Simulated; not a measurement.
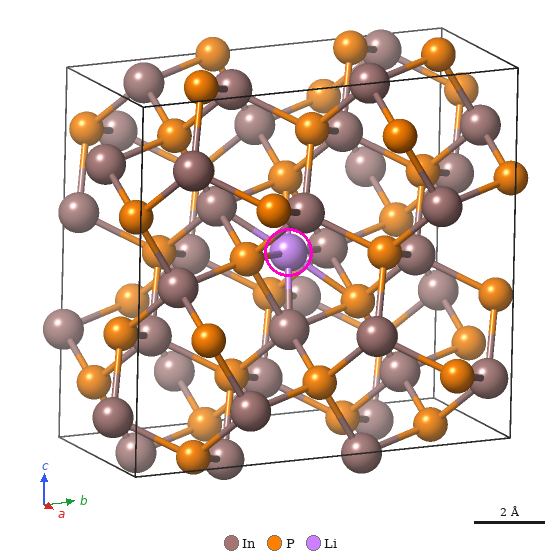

View slightly off an axis, drawn as a ball-and-stick model. One supercell is framed, with atoms on its boundary repeated. The host is InP, in a cell of 48 sites, and the cell is neutral. A ring marks the defect's site.

### How does this supercell depart from the perfect host?

An interstitial lithium atom. It is bonded to three In and three P (about 2.5 Å to In, 2.5 Å to P).

The initial geometry was a structure listed in the Materials Project, repeated into a supercell with a point defect put in. Earlier steps of the study may have refined or changed the cell and positions. It was set up as input for a calculation with the program.
